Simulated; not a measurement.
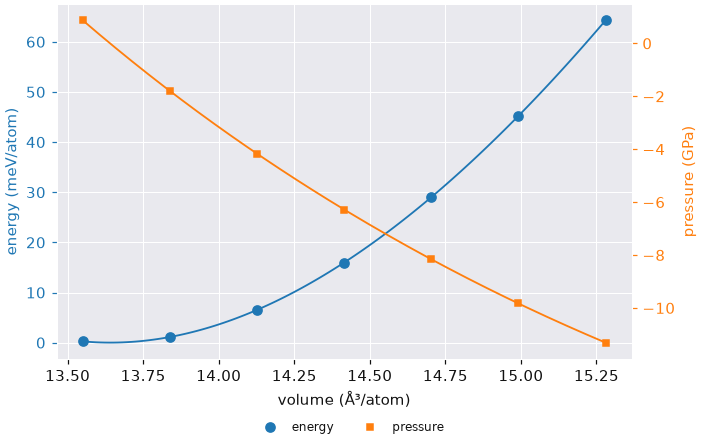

The figure shows the energy and pressure against volume for Sr₂CuO₃, space group Immm (No. 71).

Cell as given: a = 6.864 Å, b = 6.864 Å, c = 6.864 Å, α = 150.59°, β = 146.88°, γ = 44.87°; 6 atoms.

How it was computed, with an electronic-structure code: plane-wave DFT, no spin polarisation; energies at scaled volumes of the given cell, shape and fractions fixed, counted from the fit's minimum, third-order Birch-Murnaghan fit. Level: LDA.

- k mesh: 10×10×10
- occupations: Fermi–Dirac
- smearing width: 0.05 eV
- potentials: built-in PAW
- wave cutoff: 420 eV
- density cutoff: 1680 eV

The numbers behind the figure:

```tsv
volume (Å³/atom)	energy (meV/atom)	pressure (GPa)
13.55	0.25	0.87
13.84	1.12	-1.80
14.13	6.54	-4.17
14.41	15.98	-6.28
14.70	29.00	-8.16
14.99	45.23	-9.83
15.28	64.28	-11.31
```

Caveats: shape and atomic fractions are frozen while scaling, which makes layered, chain and framework solids too stiff.

Timing: the LDA equation of state behind this (6 atoms in its input) took 2 min (wall time) on 2 threads of Arm Neoverse V1. The host was shared with other jobs. The program was a development build.
